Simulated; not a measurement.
**Single-point calculation, with input and output: ZrO₂**

ZrO₂ (Pmn2₁, 6 atoms in the cell), computed with DFT PBE, scalar-relativistic, plane waves, PAW, PAW set soft_1, no spin polarisation.

The structure derives from an entry of the Crystallography Open Database. Figures and captions count atoms from 1; the log counts them from 0 in places.

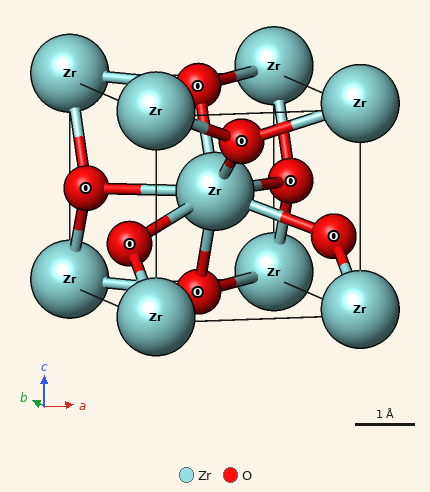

Figure 1. The input geometry (ball-and-stick view of the cell of the calculation, set on other vectors, seen slightly off an axis).

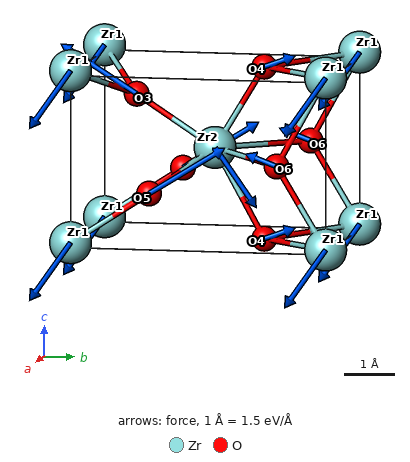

Figure 2. Forces on the atoms as blue arrows (ball-and-stick view of the cell of the calculation, set on other vectors, seen slightly off an axis; atoms are numbered from 1 in the order of the input). The largest act on O3, O5 (2.81 eV/Å); Zr1, Zr2 (2.27 eV/Å); O4, O6 (1.07 eV/Å). The geometry is not a stationary point of this energy.

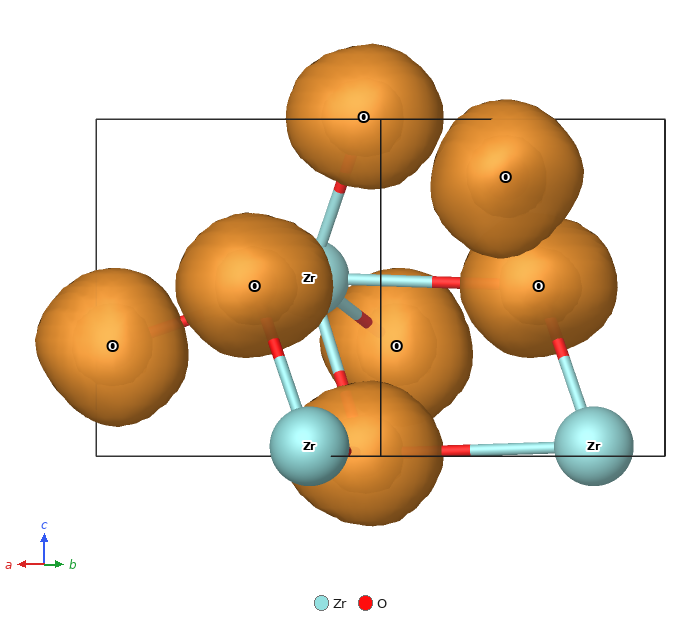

Figure 3. Isosurface of the electron localisation function at 0.75 (orange), seen along [110]. Core shells and regions of very low density are left out. Sticks mark near contacts. The outline is the cell set on symmetry axes. Along the contacts the grid gives the following. Zr–O (1.94 Å): the ELF peaks at about 0.80 in the valence shell of O, 0.6 Å from its nucleus, and drops to about 0.30 between the two atoms. Zr–O (2.11 Å): the ELF peaks at about 0.85 in the valence shell of O, 0.6 Å from its nucleus, and drops to about 0.20 between the two atoms. Core electrons are frozen (PAW), so the fields are smoothed inside the atomic spheres.

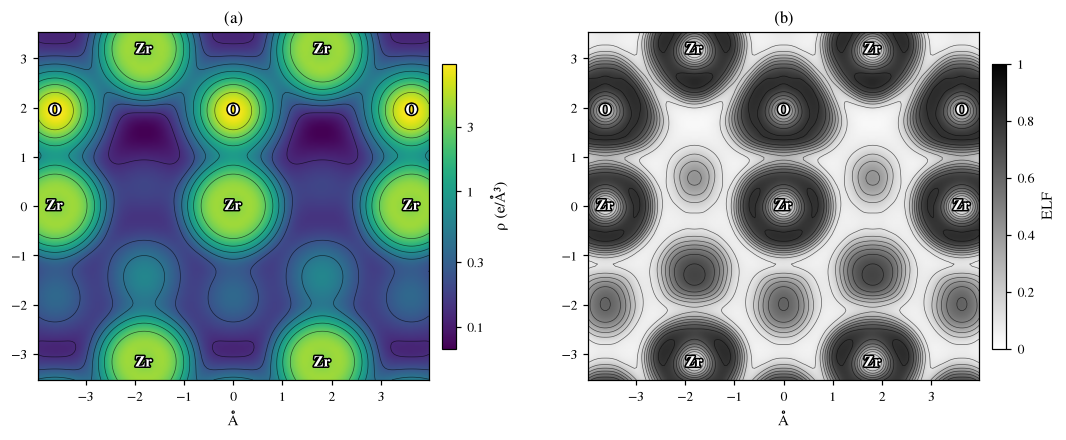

Figure 4. (a) valence electron density; (b) ELF on the (011̄) plane of the conventional cell. Zr–O (1.94 Å): ρ at the midpoint is about 1 e/Å³; the ELF peaks at about 0.80 in the valence shell of O, 0.6 Å from its nucleus, and drops to about 0.30 between the two atoms. Zr–O (2.20 Å): ρ is about 0.53 e/Å³ halfway; the ELF peaks at about 0.85 in the valence shell of O, 0.6 Å from its nucleus, and drops to about 0.20 between the two atoms. Away from the nuclei the density in this plane falls to 0.07 e/Å³ at its lowest. The strong features right at Zr lie inside the PAW spheres (semicore, d or f shells) and say nothing about bonding.

The input that produced these results follows, with the program's output.

### The input
```yaml
crystal:
  lattice:
    - [3.5364476973, 0.0, 0.0]
    - [0.0, 3.6208126316, 0.0]
    - [0.0, 0.0, 5.28428118]
  atoms:
    - { symbol: Zr, position: [0.0290382396, 0.0, 0.0] }
    - { symbol: Zr, position: [0.5290382396, 0.5, 0.5] }
    - { symbol: O, position: [-0.1720608226, 0.5, 0.1925174606] }
    - { symbol: O, position: [0.0064907665, 0.5, 0.6925174606] }
    - { symbol: O, position: [0.3279391774, 0.0, 0.3074825394] }
    - { symbol: O, position: [0.5064907665, 0.0, 0.8074825394] }
basis:
  ecutwfc: 520.0
kpoints:
  mp_grid: { grid: [6, 6, 4] }
hamiltonian:
  xc: pbe
  pseudopotentials: { kind: paw, paw: { folder: soft_1 } }
scf:
  occupations: { method: gaussian, width: 0.05 }
output:
  forces: true
  stress: true
  eigenvalues: true
  write_density: true
  write_potential: true
  elf: true
  volumetric_format: npy
```

Run as:
```bash
dft run input.yaml --threads 2 --pin off --max-ram 4096MiB --backend cpu --events-out ev --progress --plain --runs-dir out
```

### The program's output
```
Engine: dft, aarch64-unknown-linux-gnu
Pseudopotentials: kind: paw
Pseudopotential: Zr, paw, valence charge 12, recommended cutoff 420 eV (normal), [file]
Pseudopotential: O, paw, valence charge 6, recommended cutoff 420 eV (normal), [file]
Functional definition: PBE
  parameter kappa = 0.804
  parameter beta = 0.06672455060314922
  exchange = pbe_x(kappa = kappa, mu = beta*pi^2/3)
  correlation = pbe_c(beta = beta)
Crystal: 6 atoms, lattice volume = 67.664 Å³
Basis set: ecut = 520 eV, 1819 PW (Γ), exchange–correlation on 54×54×80 points (8 copies of the dense FFT grid, shifted against one another)
Bands: 30, of which v1, the nominal top of the filled ones, is band 24 counted from 1 (23 counted from 0)
Symmetry: 4 space group operations
Space group: Pmn21 (ITA 31), of the structure as read, at distance tolerance 4.1e-5 Å
k-points: 48 of 144 (time reversal used)
Non-local potential: Zr, projectors of the file, l = 0: 3, l = 1: 2, l = 2: 2, l = 3: 1
Non-local potential: O, projectors of the file, l = 0: 2, l = 1: 2, l = 2: 1
PAW form: soft (Blöchl's): semilocal exchange-correlation on the pseudo side does not see the compensation charge
PAW one-centre angular grid: Zr, 590 points (default); XC on 64 Gauss nodes
PAW one-centre angular grid: O, 110 points (default); XC on 64 Gauss nodes
Initial density: superposition of atomic densities (chi_scale 0.1, normalization cell, long waves kept (reshape's long-wave potential 0.00 eV rms))
Initial wavefunctions: pseudopotential atomic-orbital guess
Functional: x = pbe(κ = 0.804, μ = 0.2195149727645171), c = pbe(β = 0.06672455060314922)
SCF iter   1: F=—  HF=-10647.446341 eV  |F-HF|=—  |Δ(HF+E_count)|=         —  Δρ=6.36e-2  dr2=2.57e0  ethr=3.10e-3  ⟨swp⟩=6.0  Hψ=6106  notcnv=0
preconditioner: auto → Resta (q_TF=auto, 2.577 Å⁻¹)  ε∞=4.1  [insulator: Δε(μ)=3.637 eV  Ē_g=16.988 eV  σ=0.050 eV  W_gap=1.00  n_scr=20 (ndim 8)  ℏωp=29.9 eV  f_vac=0.000  D(μ)=0.00/eV (n_scr^D=0)  ε∞_Penn≈4.1]
SCF iter   2: F=—  HF=-10647.129744 eV  |F-HF|=—  |Δ(HF+E_count)|=   3.17e-1  Δρ=3.51e-2  dr2=6.20e-1  ethr=3.10e-3  ⟨swp⟩=2.2  Hψ=2548  notcnv=0  defer=85
SCF iter   3: F=—  HF=-10647.103965 eV  |F-HF|=—  |Δ(HF+E_count)|=   2.58e-2  Δρ=1.55e-2  dr2=1.90e-1  ethr=1.29e-3  ⟨swp⟩=2.0  Hψ=2129  notcnv=0  defer=85
SCF iter   4: F=—  HF=-10647.089993 eV  |F-HF|=—  |Δ(HF+E_count)|=   1.40e-2  Δρ=3.58e-3  dr2=7.28e-3  ethr=3.96e-4  ⟨swp⟩=2.0  Hψ=2349  notcnv=0  defer=85
SCF iter   5: F=—  HF=-10647.095995 eV  |F-HF|=—  |Δ(HF+E_count)|=   6.00e-3  Δρ=6.44e-4  dr2=2.75e-4  ethr=1.52e-5  ⟨swp⟩=2.0  Hψ=2107  notcnv=0  defer=85
SCF iter   6: F=—  HF=-10647.096369 eV  |F-HF|=—  |Δ(HF+E_count)|=   3.74e-4  Δρ=3.96e-4  dr2=8.71e-5  ethr=5.73e-7  ⟨swp⟩=2.1  Hψ=2361  notcnv=0  defer=85
SCF iter   7: F=—  HF=-10647.096382 eV  |F-HF|=—  |Δ(HF+E_count)|=   1.29e-5  Δρ=1.53e-4  dr2=1.28e-5  ethr=1.81e-7  ⟨swp⟩=2.0  Hψ=2201  notcnv=0  defer=85
SCF iter   8: F=—  HF=-10647.096384 eV  |F-HF|=—  |Δ(HF+E_count)|=   2.17e-6  Δρ=3.59e-5  dr2=6.89e-7  ethr=2.67e-8  ⟨swp⟩=2.0  Hψ=1930  notcnv=0  defer=85
SCF iter   9: F=-10647.096385 eV  HF=-10647.096385 eV  |F-HF|=1.05e-8  |Δ(HF+E_count)|=   5.82e-7  Δρ=3.96e-6  dr2=8.77e-9  ethr=2.08e-10  ⟨swp⟩=14.4  Hψ=10790  notcnv=0
SCF 1 converged in 9 iterations: F = -10647.096385 eV  dr2 = 8.77e-9
  greatest PAW one-centre occupation: 0.997 electrons in one spin orbital (limit 2), on the Zr atom at site 1 (counted from 0), in its partial waves of l = 0
SCF converged after 9 iterations
Free energy (F): -10647.096385 eV
Harris-Foulkes:  -10647.096385 eV  (|F-HF|=1.05e-8)
Internal energy: -10647.096385 eV  (E = F + TS)
E sigma→0 (E₀):  -10647.096385 eV
Fermi energy:    12.866336 eV
--- Per-component energies (eV) ---
  E_band       = -147.555739
  E_kinetic    = 1316.706007
  E_local      = -2320.089899  (includes V_loc(G=0)·N_el)
  E_nonlocal   = 354.932679
  E_hartree    = 800.406624
  E_xc         = -601.057495
  E_vxc        = -737.964866  (∫ρ·V_xc dr)
  E_paw        = -6578.556598  (= ΣΔE_a)
  E_vpaw       = -361.954281  (= ΣTr[D̂ρ^β])
  E_aug_tail   = 0.000823  (compensation charges beyond the density's cutoff)
  E_ewald      = -3619.438526
  E_smearing   = -0.000000  (= −TS)
  E_closure    = -0.000000  (closes the sum)
  Σ components = -10647.096385   (vs F -10647.096385, Δ=0.00e0)
--- Forces (eV/Å), atoms counted from 1 ---
  atom   1  Zr    -1.85476211     0.00000000    -1.30178544
  atom   2  Zr    -1.85476211     0.00000000     1.30178544
  atom   3  O      1.48388117     0.00000000    -2.38143450
  atom   4  O      0.37084844     0.00000000     1.00173121
  atom   5  O      1.48388117     0.00000000     2.38143450
  atom   6  O      0.37084844     0.00000000    -1.00173121
  max |Σ_I F_I| component: 6.50e-5 eV/Å
--- Stress (GPa, compression-positive) ---
       25.265263       0.000000      -0.000000
        0.000000       2.131147       0.000000
       -0.000000       0.000000      11.000525
  P = ⅓ Tr σ = 12.7990 GPa (127.990 kbar)
--- Band table (eV; the first three rows and the last of 48) ---
  k-point 0: bands = ["-36.2131", "-36.1593", "-14.9642", "-14.4192", "-14.2562", "-14.2255", "-14.1862", "-14.0989", "-6.4437", "-4.9779", "-4.5638", "-4.4093", "6.2153", "6.8377", "6.8741", "7.2125", "8.3997", "8.4321", "8.4977", "9.7157", "9.9956", "10.7774", "10.8499", "11.1745", "15.1062", "16.1808", "16.2661", "17.1044", "17.4398", "17.6083"]
  k-point 1: bands = ["-36.2053", "-36.1672", "-14.8737", "-14.4178", "-14.3202", "-14.2338", "-14.2125", "-14.1219", "-6.1714", "-4.9929", "-4.6889", "-4.5529", "6.5060", "6.6616", "7.0046", "7.3568", "8.0624", "8.1225", "9.2197", "9.5896", "9.7849", "10.4786", "10.8994", "11.0979", "15.2876", "15.9072", "16.5953", "17.1410", "17.6878", "17.9646"]
  k-point 2: bands = ["-36.1877", "-36.1848", "-14.6758", "-14.5952", "-14.3262", "-14.2557", "-14.1872", "-14.1692", "-5.6171", "-5.4024", "-4.7590", "-4.6384", "6.5645", "6.7107", "7.3389", "7.6217", "7.6669", "8.0921", "8.9775", "9.5704", "9.8396", "10.2551", "10.9428", "11.0479", "15.5384", "15.7316", "16.9091", "17.0753", "17.2365", "18.7805"]
  k-point 47: bands = ["-36.1518", "-36.1518", "-14.7966", "-14.7966", "-14.5567", "-14.5567", "-14.3417", "-14.3417", "-4.9737", "-4.9737", "-4.4919", "-4.4919", "6.6415", "6.6415", "6.9756", "6.9756", "8.7425", "8.7425", "9.5570", "9.5570", "10.0804", "10.0804", "10.9695", "10.9695", "16.4363", "16.4363", "16.9663", "16.9663", "17.2621", "17.2621"]
```

### Summary

```csv
quantity,value
outcome,converged
space group (tolerance 0.01 Å),Pmn2₁ (31)
electrons treated,48
free energy,−10647.0964 eV
Fermi energy,12.866 eV
gap on the k-point mesh,3.38 eV
pressure,12.80 GPa
largest force (length of the vector),2.806 eV/Å
hardware,"2 threads of Arm Neoverse N1, 98 GiB of memory available, shared host"
wall time,16 s (CPU time 31 s)
peak memory,0.37 GiB
```
